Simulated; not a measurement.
**Geometry relaxation of Cu$_{15}$O$_{8}$ (part 3 of 3)**

Continued. System: Cu$_{15}$O$_{8}$ (defect cell, 23 atoms in the cell). Method: DFT PBE, scalar-relativistic, plane waves, PAW, spin-polarised; cutoff 420 eV, 3×3×3 k-mesh, Gaussian smearing of 0.02 eV, collinear spins. The structure derives from a Materials Project entry. It belongs to a series of runs on one base structure; here: Cu vacancy (site c), charge +0, atoms relaxed at the host's cell, started again with a moment of 3 μB.

Geometry of the input (Å; fractional positions):
```
-4.2982  4.2982  4.2982
4.2982  -4.2982  4.2982
4.2982  4.2982  -4.2982
Cu -0.0004  -0.0006  0.2495
Cu -0.0003  0.4995  0.7497
Cu 0.4997  -0.0005  0.7497
Cu 0.2568  0.4996  0.4983
Cu 0.7552  0.0107  0.5052
Cu 0.7424  0.4994  0.0010
Cu 0.2442  -0.0117  -0.0059
Cu 0.4996  0.2568  0.4982
Cu 0.0108  0.7551  0.5052
Cu -0.0114  0.2439  -0.0059
Cu 0.4997  0.7421  0.0011
Cu 0.7424  0.7423  0.7410
Cu 0.2569  0.2566  0.7582
Cu 0.2442  0.7551  0.2497
Cu 0.7552  0.2439  0.2497
O  0.4996  0.4996  0.4890
O  0.0042  0.0041  0.5053
O  -0.0049  0.4996  0.0008
O  0.4997  -0.0053  0.0008
O  -0.0049  -0.0051  -0.0062
O  0.4996  0.4993  0.0102
O  0.4997  0.0043  0.4986
O  0.0042  0.4995  0.4986
```

**Output, continued**
```
  k-point 13 ↓: bands = ["-102.4375", "-102.4375", "-102.4374", "-102.4038", "-102.4037", "-102.4036", "-102.4035", "-102.4034", "-102.4032", "-102.3825", "-102.3823", "-102.3821", "-102.3819", "-102.3818", "-102.3817", "-59.9800", "-59.9788", "-59.9786", "-59.9683", "-59.9682", "-59.9675", "-59.9654", "-59.9652", "-59.9644", "-59.9547", "-59.9544", "-59.9481", "-59.9479", "-59.9478", "-59.9475", "-59.7716", "-59.7716", "-59.7716", "-59.7375", "-59.7375", "-59.7374", "-59.7326", "-59.7321", "-59.7291", "-59.7288",
      "-59.7271", "-59.7268", "-59.7008", "-59.7006", "-59.7003", "-59.7002", "-59.6990", "-59.6979", "-59.6922", "-59.6916", "-59.6912", "-59.6911", "-59.6907", "-59.6894", "-59.6568", "-59.6547", "-59.6546", "-59.6527", "-59.6526", "-59.6525", "-10.0673", "-10.0101", "-9.9184", "-9.9116", "-9.8258", "-9.7462", "-8.7929", "-8.7699", "2.7051", "2.7560", "2.9070", "2.9100", "2.9906", "3.0090", "3.1620", "3.1644", "3.1741", "3.4522", "3.6200", "3.6718",
      "3.6855", "3.8636", "4.0444", "4.0674", "4.0939", "4.2134", "4.5990", "4.6348", "4.6366", "4.7155", "5.1818", "5.4600", "5.9216", "6.3802", "6.4637", "6.4642", "6.4742", "6.5898", "6.5945", "6.7345", "6.9376", "7.0606", "7.1145", "7.1215", "7.1683", "7.2190", "7.2391", "7.2639", "7.3255", "7.3273", "7.3332", "7.3532", "7.3846", "7.3862", "7.4053", "7.4245", "7.4554", "7.4645", "7.4793", "7.5145",
      "7.5233", "7.5884", "7.6229", "7.6288", "7.6537", "7.6557", "7.6779", "7.6861", "7.7202", "7.7354", "7.7435", "7.7562", "7.7727", "7.7734", "7.7950", "7.8039", "7.8166", "7.8328", "7.8468", "7.8743", "7.8977", "7.9173", "7.9461", "7.9549", "7.9971", "8.0098", "8.0196", "8.0301", "8.0381", "8.0509", "8.0976", "8.2082", "8.2664", "8.3796", "8.3856", "8.4189", "8.4384", "8.7078", "8.8323", "8.8824",
      "9.0260", "9.1059", "9.1080", "9.1945", "9.2168", "9.3061", "9.3894", "11.0336", "11.8039", "11.8745", "11.8749", "12.0463", "12.2151", "12.4611", "12.5003", "12.7544", "13.0537", "13.6571", "13.7007", "13.9071", "13.9492", "14.5066", "14.6490", "14.7572", "15.8296", "16.8226", "16.8705", "16.8861", "16.9716", "17.0680", "17.0976", "17.1539", "17.1850", "17.3882", "17.5908", "17.6467", "17.8703", "18.0724", "18.2772", "19.0677",
      "20.1419", "20.1441"]
--- Relaxed structure (2 steps of the walk, 2 accepted, 0 SCFs on fresh bases) ---
  F+E_penalty+E_count = -103906.36281112 eV   max|allowed force component| = 1.028e-2 eV/Å
  atoms:
    - { symbol: Cu, position: [-0.00040995389999999576, -0.0005781158000000008, 0.2495132825] }
    - { symbol: Cu, position: [-0.0003448313000000425, 0.4995011439999999, 0.7496792612999998] }
    - { symbol: Cu, position: [0.4996916189999999, -0.0005132597000000183, 0.7496785523] }
    - { symbol: Cu, position: [0.2568458302, 0.4995678233, 0.4982583481] }
    - { symbol: Cu, position: [0.7552234004, 0.010652399100000043, 0.5052038928] }
    - { symbol: Cu, position: [0.7424488411, 0.4993676128, 0.0010335443999999888] }
    - { symbol: Cu, position: [0.2441702165, -0.011668503799999994, -0.005920157199999984] }
    - { symbol: Cu, position: [0.4996489721000001, 0.25681652450000003, 0.4982022086] }
    - { symbol: Cu, position: [0.010758705499999952, 0.7550625678, 0.5051980424] }
    - { symbol: Cu, position: [-0.011440422899999969, 0.24394357369999997, -0.005902054099999984] }
    - { symbol: Cu, position: [0.4996876324999999, 0.7421258309, 0.0011158196000000259] }
    - { symbol: Cu, position: [0.7423981204, 0.7423353627, 0.7409511262] }
    - { symbol: Cu, position: [0.2568880121, 0.25658688299999993, 0.7581735007999999] }
    - { symbol: Cu, position: [0.24419773860000007, 0.7551448404, 0.24973957159999996] }
    - { symbol: Cu, position: [0.7552143643, 0.2438761073999999, 0.2496504459] }
    - { symbol: O, position: [0.4995893335, 0.49957696920000005, 0.4889522615] }
    - { symbol: O, position: [0.004238217400000022, 0.004085568000000039, 0.5052597032000001] }
    - { symbol: O, position: [-0.004859953299999942, 0.4995503404, 0.0008339425999999706] }
    - { symbol: O, position: [0.4997082168, -0.005272703900000036, 0.0007564760999999587] }
    - { symbol: O, position: [-0.004913226000000001, -0.0051332031, -0.0061522422] }
    - { symbol: O, position: [0.4996430869, 0.49928442410000007, 0.0102294743] }
    - { symbol: O, position: [0.4997191422, 0.0042711018999999776, 0.4986260798] }
    - { symbol: O, position: [0.004229439699999955, 0.49949508870000003, 0.4985557807000001] }
--- Löwdin populations: 23 sites ---
  site symbol       q [e]    m [muB]
     0     Cu     18.4212     0.0000
     1     Cu     18.4212     0.0000
     2     Cu     18.4212     0.0000
     3     Cu     18.4096     0.0000
     4     Cu     18.4065     0.0000
     5     Cu     18.4096     0.0000
     6     Cu     18.4065     0.0000
     7     Cu     18.4096     0.0000
     8     Cu     18.4065     0.0000
     9     Cu     18.4065     0.0000
    10     Cu     18.4096     0.0000
    11     Cu     18.4097     0.0000
    12     Cu     18.4096     0.0000
    13     Cu     18.4065     0.0000
    14     Cu     18.4065     0.0000
    15      O      6.9228     0.0000
    16      O      6.9317     0.0000
    17      O      6.9317     0.0000
    18      O      6.9317     0.0000
    19      O      6.9317     0.0000
    20      O      6.9228     0.0000
    21      O      6.9317     0.0000
    22      O      6.9317     0.0000
  spilling = 0.004215 (of n_electrons = 333.000000)
```

**File populations.tsv**
```
# site	symbol	l	j	q_up	q_dn
# orbitals = lowdin
# n_electrons = 333.000000
# spilling = 0.004215
0	Cu	0_3S	-	0.998906	0.998906
0	Cu	0_4S	-	0.383432	0.383433
0	Cu	1_3P	-	2.999449	2.999449
0	Cu	2_3D	-	4.828800	4.828797
1	Cu	0_3S	-	0.998907	0.998907
1	Cu	0_4S	-	0.383433	0.383433
1	Cu	1_3P	-	2.999449	2.999449
1	Cu	2_3D	-	4.828801	4.828798
2	Cu	0_3S	-	0.998906	0.998906
2	Cu	0_4S	-	0.383416	0.383416
2	Cu	1_3P	-	2.999449	2.999449
2	Cu	2_3D	-	4.828827	4.828824
3	Cu	0_3S	-	0.998893	0.998893
3	Cu	0_4S	-	0.394824	0.394825
3	Cu	1_3P	-	2.999425	2.999425
3	Cu	2_3D	-	4.811672	4.811668
4	Cu	0_3S	-	0.998933	0.998933
4	Cu	0_4S	-	0.379255	0.379255
4	Cu	1_3P	-	2.999446	2.999446
4	Cu	2_3D	-	4.825632	4.825629
5	Cu	0_3S	-	0.998894	0.998894
5	Cu	0_4S	-	0.394823	0.394823
5	Cu	1_3P	-	2.999425	2.999425
5	Cu	2_3D	-	4.811679	4.811675
6	Cu	0_3S	-	0.998934	0.998934
6	Cu	0_4S	-	0.379241	0.379241
6	Cu	1_3P	-	2.999446	2.999446
6	Cu	2_3D	-	4.825630	4.825628
7	Cu	0_3S	-	0.998894	0.998894
7	Cu	0_4S	-	0.394798	0.394798
7	Cu	1_3P	-	2.999425	2.999425
7	Cu	2_3D	-	4.811705	4.811701
8	Cu	0_3S	-	0.998933	0.998933
8	Cu	0_4S	-	0.379244	0.379244
8	Cu	1_3P	-	2.999446	2.999446
8	Cu	2_3D	-	4.825622	4.825620
9	Cu	0_3S	-	0.998933	0.998933
9	Cu	0_4S	-	0.379240	0.379240
9	Cu	1_3P	-	2.999446	2.999446
9	Cu	2_3D	-	4.825613	4.825610
10	Cu	0_3S	-	0.998894	0.998894
10	Cu	0_4S	-	0.394796	0.394796
10	Cu	1_3P	-	2.999425	2.999425
10	Cu	2_3D	-	4.811709	4.811706
11	Cu	0_3S	-	0.998894	0.998894
11	Cu	0_4S	-	0.394818	0.394818
11	Cu	1_3P	-	2.999425	2.999425
11	Cu	2_3D	-	4.811695	4.811691
12	Cu	0_3S	-	0.998893	0.998893
12	Cu	0_4S	-	0.394821	0.394821
12	Cu	1_3P	-	2.999425	2.999425
12	Cu	2_3D	-	4.811667	4.811663
13	Cu	0_3S	-	0.998934	0.998934
13	Cu	0_4S	-	0.379245	0.379246
13	Cu	1_3P	-	2.999446	2.999446
13	Cu	2_3D	-	4.825629	4.825626
14	Cu	0_3S	-	0.998933	0.998933
14	Cu	0_4S	-	0.379249	0.379250
14	Cu	1_3P	-	2.999446	2.999446
14	Cu	2_3D	-	4.825627	4.825624
15	O	0_2S	-	0.910447	0.910447
15	O	1_2P	-	2.550941	2.550938
16	O	0_2S	-	0.892798	0.892798
16	O	1_2P	-	2.573069	2.573067
17	O	0_2S	-	0.892795	0.892795
17	O	1_2P	-	2.573075	2.573073
18	O	0_2S	-	0.892825	0.892825
18	O	1_2P	-	2.573037	2.573035
19	O	0_2S	-	0.892801	0.892801
19	O	1_2P	-	2.573069	2.573067
20	O	0_2S	-	0.910435	0.910435
20	O	1_2P	-	2.550958	2.550955
21	O	0_2S	-	0.892823	0.892823
21	O	1_2P	-	2.573037	2.573035
22	O	0_2S	-	0.892798	0.892798
22	O	1_2P	-	2.573071	2.573069
```

**Trajectory as extended XYZ (Å, eV, eV/Å), 2 frames, from step=1 to step=2**
```
23
Lattice="-4.2982 4.2982 4.2982 4.2982 -4.2982 4.2982 4.2982 4.2982 -4.2982" Properties=species:S:1:pos:R:3:forces:R:3 step=1 energy=-103906.36281
Cu    1.0717    1.0732   -1.0767    0.0001   0.0005   0.0006
Cu    5.3707    1.0738   -1.0768   -0.0002   0.0001   0.0004
Cu    1.0723    5.3723   -1.0767    0.0001   0.0002   0.0000
Cu    3.1849    1.0984    1.1096   -0.0021   0.0097   0.0015
Cu   -1.0289    5.3718    1.1204   -0.0024   0.0000  -0.0022
Cu   -1.0404    1.0493    5.3332    0.0020  -0.0095  -0.0006
Cu   -1.1251    1.0742    1.0248    0.0026  -0.0005   0.0020
Cu    1.0976    3.1851    1.1101    0.0102  -0.0012   0.0015
Cu    5.3706   -1.0277    1.1202   -0.0004  -0.0025  -0.0025
Cu    1.0723   -1.1231    1.0247   -0.0004   0.0028   0.0029
Cu    1.0469   -1.0373    5.3328   -0.0102   0.0007  -0.0008
Cu    3.1845    3.1850    3.1969   -0.0022  -0.0009  -0.0095
Cu    3.2575    3.2601   -1.0518    0.0021   0.0010   0.0095
Cu    3.2696   -1.1227    3.2220   -0.0028   0.0017  -0.0004
Cu   -1.1248    3.2709    3.2213    0.0023  -0.0025   0.0000
O     2.1016    2.1017    2.1930    0.0009   0.0027  -0.0016
O     2.1711    2.1724   -2.1359   -0.0011  -0.0012   0.0005
O     2.1717   -2.1645    2.1227   -0.0010  -0.0020   0.0011
O    -2.1673    2.1738    2.1219   -0.0011  -0.0014   0.0009
O    -0.0274   -0.0255   -0.0167    0.0011   0.0012  -0.0027
O     0.0424    0.0455    4.2496    0.0001  -0.0016   0.0022
O     0.0137    4.2728    0.0231    0.0008   0.0011  -0.0013
O     4.2717    0.0141    0.0222    0.0015   0.0015  -0.0015
23
Lattice="-4.2982 4.2982 4.2982 4.2982 -4.2982 4.2982 4.2982 4.2982 -4.2982" Properties=species:S:1:pos:R:3:forces:R:3 step=2 energy=-103906.36281
Cu    1.0717    1.0732   -1.0767    0.0001   0.0005   0.0006
Cu    5.3707    1.0738   -1.0768   -0.0002   0.0001   0.0004
Cu    1.0723    5.3723   -1.0767    0.0001   0.0002   0.0000
Cu    3.1849    1.0984    1.1096   -0.0021   0.0097   0.0015
Cu   -1.0289    5.3718    1.1204   -0.0024   0.0000  -0.0022
Cu   -1.0404    1.0493    5.3332    0.0020  -0.0095  -0.0006
Cu   -1.1251    1.0742    1.0248    0.0025  -0.0004   0.0020
Cu    1.0976    3.1851    1.1101    0.0103  -0.0012   0.0015
Cu    5.3706   -1.0277    1.1202   -0.0004  -0.0025  -0.0025
Cu    1.0723   -1.1231    1.0247   -0.0004   0.0028   0.0029
Cu    1.0469   -1.0373    5.3328   -0.0103   0.0007  -0.0008
Cu    3.1845    3.1850    3.1969   -0.0022  -0.0009  -0.0096
Cu    3.2575    3.2601   -1.0518    0.0021   0.0010   0.0095
Cu    3.2696   -1.1227    3.2220   -0.0028   0.0017  -0.0004
Cu   -1.1248    3.2709    3.2213    0.0023  -0.0025   0.0000
O     2.1016    2.1017    2.1930    0.0009   0.0027  -0.0015
O     2.1711    2.1724   -2.1359   -0.0012  -0.0012   0.0004
O     2.1717   -2.1645    2.1227   -0.0010  -0.0018   0.0011
O    -2.1673    2.1738    2.1219   -0.0010  -0.0014   0.0010
O    -0.0274   -0.0255   -0.0167    0.0011   0.0012  -0.0025
O     0.0424    0.0455    4.2496    0.0002  -0.0016   0.0021
O     0.0137    4.2728    0.0231    0.0007   0.0011  -0.0014
O     4.2717    0.0141    0.0222    0.0015   0.0014  -0.0015
```

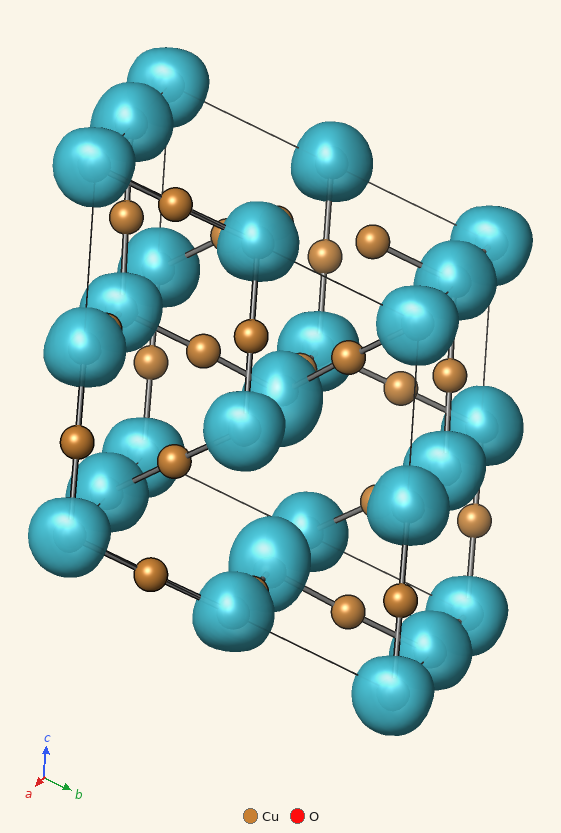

**Figure 1.** Isosurface of the electron localisation function at 0.65 (cyan), seen slightly off an axis. Only the valence region is drawn (cores and ρ < 0.01 e/Å³ removed). Sticks mark near contacts. The outline is the calculation cell. Values along some short contacts: Cu–O (1.83 Å): the ELF is about 0.25 at the midpoint (no shared pair; the contact is polar). Cu–O (1.88 Å): the ELF is about 0.25 at the midpoint; a polar contact without a shared pair, in a metal. In a PAW calculation such maps are meaningful between the atoms, not at the nuclei.

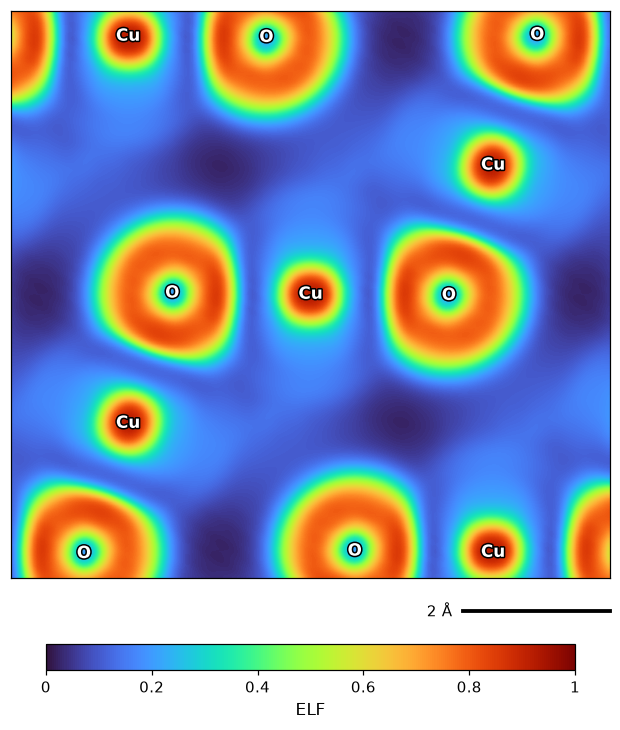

**Figure 2.** ELF on the (11̄0) plane of the calculation cell. The plane passes through Cu and O nuclei. Cu–O (1.88 Å): the ELF is about 0.25 at the midpoint; a polar contact without a shared pair, in a metal. The strong features right at Cu lie inside the PAW spheres (semicore, d or f shells) and say nothing about bonding.

**Summary**

- outcome: converged
- electrons treated: 333
- free energy: −103906.3628 eV
- Fermi energy: 9.415 eV
- gap on the k-point mesh: none (metallic)
- net moment of the cell: 0.00 μB
- integrated absolute moment: 0.00 μB
- final volume: 317.63 Å³
- largest force (length of the vector) at the end: 0.010 eV/Å
- wall time: 4.4 min (CPU time 17 min)
- peak memory: 2.3 GiB

**Notes**

Warnings of the run: starting moments were lost or changed.

Hardware: 4 threads of Intel Xeon at 2.7 GHz. The machine was shared, and the program was a development build.
